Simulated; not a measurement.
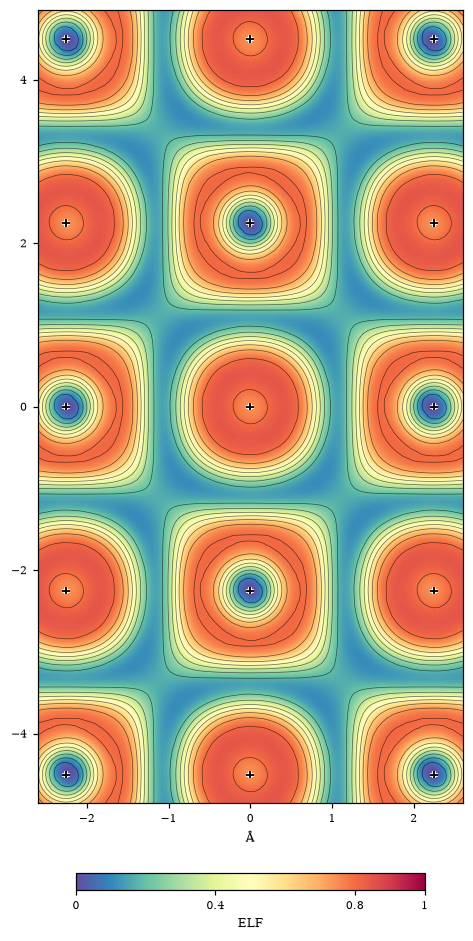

The ELF on a plane through atoms (crosses mark nuclei in the plane).

Theory: DFT PBEsol, scalar-relativistic, plane waves, PAW.

Candidates:
A. ScAl3, a = 4.07 Å, b = 4.07 Å, c = 4.07 Å, α = 90.00°, β = 90.00°, γ = 90.00°. Space group Pm-3m; a cell that goes back to a database of computed crystals (as listed there, or changed since), not necessarily the ambient phase.
B. HfN, a = 4.50 Å, b = 4.50 Å, c = 4.50 Å, α = 90.00°, β = 90.00°, γ = 90.00°. Space group Fm-3m; a cell that goes back to a database of computed crystals (as listed there, or changed since), not necessarily the ambient phase; computed without spin polarisation.

Q: Which candidate gave the map?

A: Candidate B: HfN on the (001) plane of the conventional cell, which holds Hf and N. Hf–N (2.25 Å): the ELF peaks at about 0.80 in the valence shell of N, 0.6 Å from its nucleus, and drops to about 0.15 between the two atoms (no localised pair shows between them). Hf–Hf (3.18 Å): the ELF is about 0.15 at the midpoint: no shared electron pair shows on this line.

Cost: of two timed runs behind this (PBEsol cell relaxation; inputs of 2 to 4 atoms), the shorter took 11 s of wall time and the longer 22 s, on one thread of Arm Neoverse V1 or Intel Xeon Platinum 8488C (Sapphire Rapids). The hosts were shared, and the program was a development build.
